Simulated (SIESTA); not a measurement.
**Energy of TiSi$_{2}$ along an even scaling of the cell**

System: TiSi$_{2}$ (3 atoms in the cell).
Method: Kohn-Sham DFT of a periodic cell, PBEsol, PseudoDojo 0.4 standard, converted to PSML, no spin polarisation (SIESTA 5.4.2).

The 7 runs differ only in the geometry, by an even scaling of the cell at fixed fractional positions. The structure derives from a Materials Project entry.

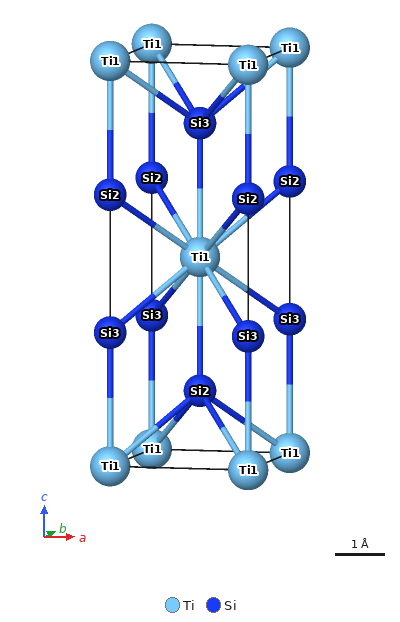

Figure 1. The structure of run 4 (ball-and-stick view of the cell 2 times as large as that of the calculation, set on its symmetry axes, seen slightly off an axis; atoms are numbered from 1 in the order of the input). An atom can appear more than once, as a periodic image.

**Input of run 4**
```
SystemName                      TiSi2
SystemLabel                     TiSi2
NumberOfSpecies                 2
NumberOfAtoms                   3
%block ChemicalSpeciesLabel
  1  22 Ti
  2  14 Si
%endblock ChemicalSpeciesLabel

LatticeConstant                 1.0 Ang
%block LatticeVectors
    -1.4728720000     1.7121300000     4.2120830000
     1.4728720000    -1.7121300000     4.2120830000
     1.4728720000     1.7121300000    -4.2120830000
%endblock LatticeVectors
AtomicCoordinatesFormat         Fractional
%block AtomicCoordinatesAndAtomicSpecies
     0.0000000000     0.0000000000     0.0000000000  1  Ti
     0.6700780000     0.6700780000     0.0000000000  2  Si
     0.3299220000     0.3299220000     0.0000000000  2  Si
%endblock AtomicCoordinatesAndAtomicSpecies

%block kgrid.MonkhorstPack
   12   0   0  0.0
    0  12   0  0.0
    0   0  12  0.0
%endblock kgrid.MonkhorstPack
XC.Functional                   GGA
XC.Authors                      PBEsol
PAO.BasisSize                   DZP
PAO.EnergyShift                 0.003 Ry
Mesh.Cutoff                     800 Ry
OccupationFunction              FD
ElectronicTemperature           0.05 eV
MaxSCFIterations                120
SCF.MustConverge                false
SCF.Mixer.Method                Pulay
SCF.Mixer.Weight                0.25
SCF.Mixer.History               8
SCF.DM.Tolerance                5.0e-05
SCF.H.Tolerance                 1.0e-03 eV
WriteForces                     true
Charge.Mulliken                 end
Charge.Hirshfeld                end
Charge.Voronoi                  end
SaveRho                         true
SaveElectrostaticPotential      true
%block PAO.Basis
  Ti 5
  n=3 0 2
    3.151 0.000
  n=4 0 2
    8.703 0.000
  n=3 1 2
    3.568 0.000
  n=4 1 1
    8.703
  n=3 2 2
    6.267 0.000
%endblock PAO.Basis
```

Command:
```bash
siesta < TiSi2.fdf > TiSi2.out 2>&1
```

Run 2 has the same physical settings and fractional positions; its lattice vectors (Å) are:
```
  -1.452966    1.688990    4.155156
   1.452966   -1.688990    4.155156
   1.452966    1.688990   -4.155156
```

**Results, with one run withheld**

```csv
run,volume per atom (Å³),"free energy per atom, from the lowest run given (meV)",pressure (GPa)
1,13.313,11.00,6.60
2,13.596,?,?
3,13.879,0.00,−0.11
4,14.162,2.77,−2.95
5,14.446,10.27,−5.49
6,14.729,22.05,−7.79
7,15.012,37.69,−9.84
```

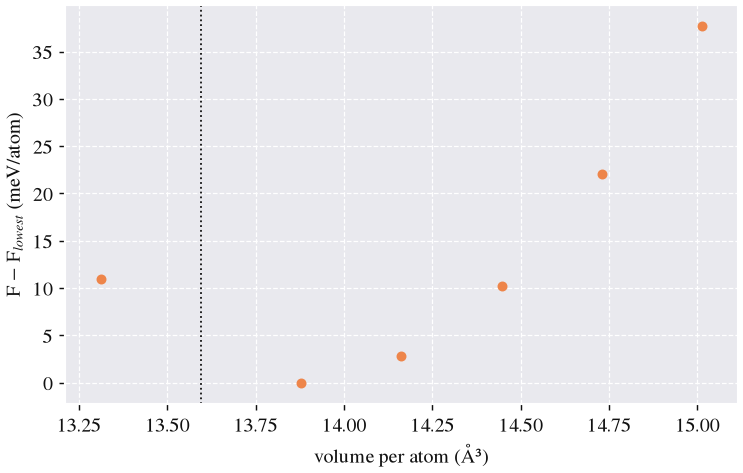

Figure 2. Free energy per atom of the runs given; the dotted line marks run 2.

What should run 2 give?

A cubic polynomial in V^(−2/3) (the Birch–Murnaghan form), fitted to the 6 runs given, misses them by at most 0.02 meV per atom. With x = V^(−2/3) − 0.17023 Å⁻², it reads F = 4.3128 − 2861.2 x + 4.747e+05 x² + 2.9886e+05 x³ (meV per atom). At run 2 it gives 2.56 meV per atom, and the run itself gives 2.54. The slope of the fit gives a pressure −dF/dV of 3.05 GPa there, and the run prints 3.06 GPa. The fit has its minimum at 13.869 Å³ per atom, where V d²F/dV² gives 147 GPa. Cell shape and fractional positions are held, so this is the stiffness under even scaling; the relaxed bulk modulus wasn't computed.

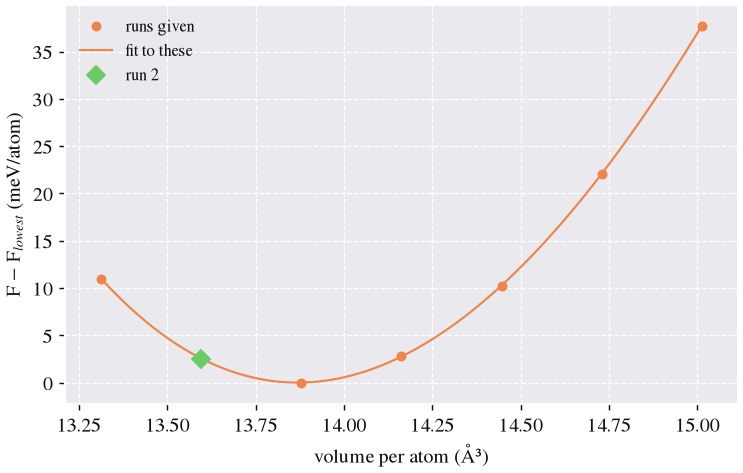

Figure 3. The fit and the withheld run.

**Some lines of the output (run 2)**
```
[...]
outcell: Cell volume (Ang**3)        :     40.7878
stepf: Fermi-Dirac step function
siesta: Etot    =     -1844.525690
siesta: FreeEng =     -1844.535666
        iscf     Eharris(eV)        E_KS(eV)     FreeEng(eV)     dDmax    Ef(eV) dHmax(eV)
siesta: E_KS(eV) =            -1845.0146
siesta: E_KS - E_eggbox =     -1845.0146
siesta: Etot    =     -1845.014622
siesta: FreeEng =     -1845.025149
siesta:         Fermi =      -7.114772
siesta: Cell volume =         40.787763 Ang**3
    Orbital volume contribution        =           3.775070 eV
```

Notes: Points of doubt noted for this run: mulliken charges of long orbitals. With a small basis of atomic orbitals these values can differ much from converged plane-wave results.

Timing: 7 timed runs behind this (PBEsol single point; inputs of 3 atoms) took 3.7 to 4.9 min of wall time each (median 4.5 min), on one thread of Arm Neoverse V1. The hosts were shared with other jobs.
